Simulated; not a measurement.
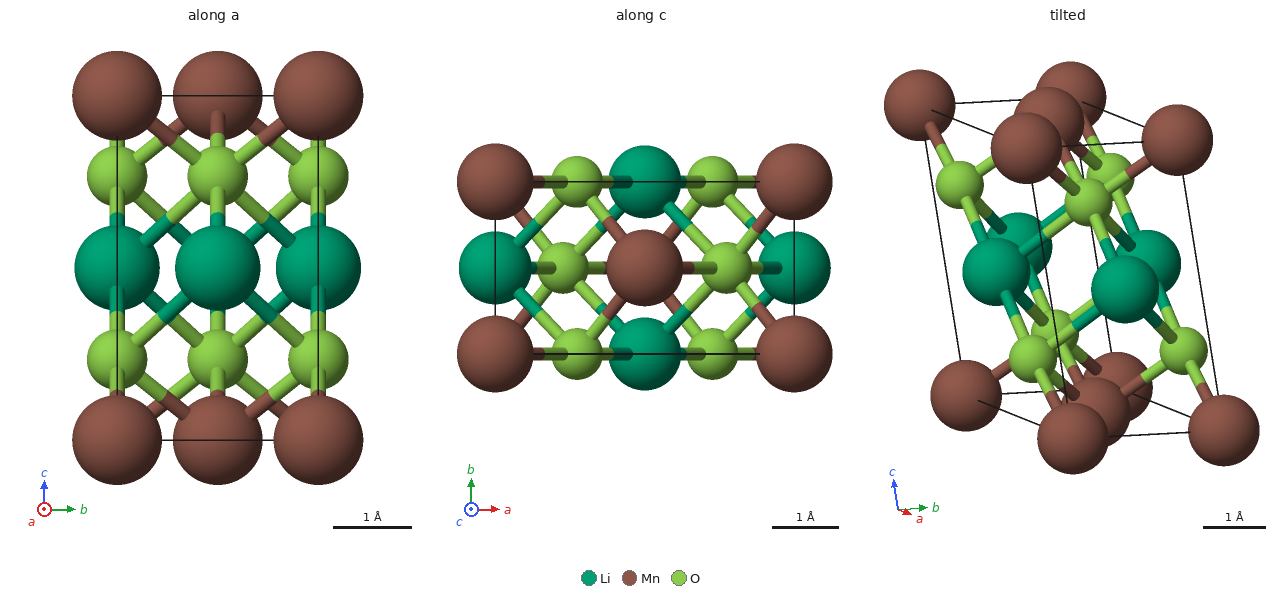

A ball-and-stick rendering, viewed along the a axis, along the c axis and slightly off an axis. Lines trace the edges of the conventional unit cell.

The cell measures a = 5.051 Å, b = 2.608 Å, c = 4.974 Å, α = 90.00°, β = 116.23°, γ = 90.00°.

Contacts drawn as bonds: Li–O up to 2.44 Å, Mn–O up to 2.25 Å (cut-off distances).

Find the formula by counting the atoms in the cell.

LiMnO2. The cell holds 2 Li, 2 Mn, 4 O, counting shared atoms by their share.

Give the crystal system and centring.

Base-centred monoclinic.

What space-group symmetry does the structure have?

C2/m (No. 12), with Li on 2d, Mn on 2a and O on 4i.

What is O bonded to?

Three Li and three Mn in a distorted octahedral arrangement (about 1.9 to 2.1 Å to Li, 1.8 to 2.2 Å to Mn).

It goes back to a structure listed in the Materials Project. Earlier steps of the study may have refined or changed the cell and positions. The program was used for an electronic-structure calculation on it.

At this level of theory the cell isn't at rest (compressed, at 73 GPa and force components up to 3.6 eV/Å), so its distances can differ from those at equilibrium, the more so the softer the solid.

The PBE+U single point behind this (4 atoms in its input) took 25 s of wall time on one thread of AMD EPYC 9R45 (Zen 5), with a peak memory of 0.61 GiB. Launch command: `dft run input.yaml --threads 1 --pin off --max-ram 2560MiB --backend cpu --events-out ev --progress --plain --runs-dir out`. The host was shared, so the time is rough. The program was a development build.
